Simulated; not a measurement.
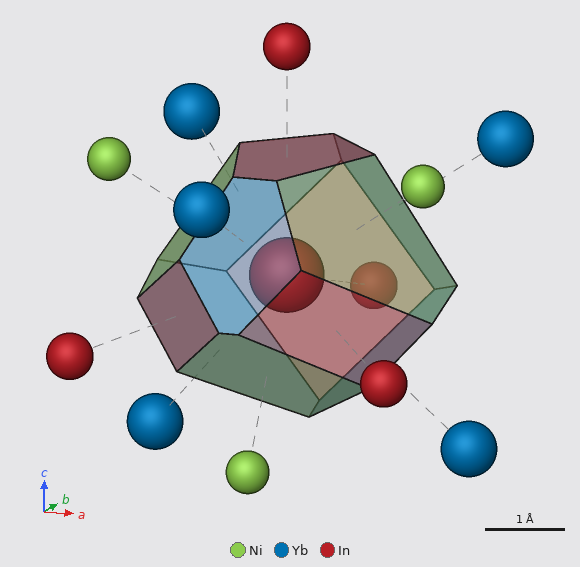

The polyhedron is the computed Voronoi (Dirichlet) cell of the central atom: each face lies in the plane that bisects the line to a neighbour. Central atom: In (8f) in YbIn2Ni; faces take the colour of the neighbour behind them. The structure is a calculation's input; it may be strained or unrelaxed.

YbIn2Ni, space group Cmcm (No. 63), a = 4.307 Å, b = 10.330 Å, c = 7.581 Å, α = 90.00°, β = 90.00°, γ = 90.00°

| site | Wyckoff | x | y | z |
| --- | --- | --- | --- | --- |
| Ni | 4c | 0.5000 | 0.2812 | 0.2500 |
| Yb | 4c | 0.0000 | 0.0622 | 0.2500 |
| In | 8f | 0.0000 | 0.3520 | 0.0524 |

**What is the volume of this Voronoi cell?**

20.9 Å³, against a mean of 21.1 Å³ per atom in this structure.

**Which neighbours share a face with the central atom?**

3 Ni (37 % of the solid angle), 5 Yb (33 % of the solid angle) and 4 In (30 % of the solid angle).

**How many faces does the cell have, and of which kinds?**

12 faces, index ⟨0,3,6,3⟩.

The run behind this (8 atoms in its input) took 40 s of wall time on 2 threads of Arm Neoverse V1. The command was `dft run input.yaml --threads 2 --pin off --max-ram 5120MiB --backend cpu --events-out ev --progress --plain --runs-dir out`. The host was shared, and the program was a development build.
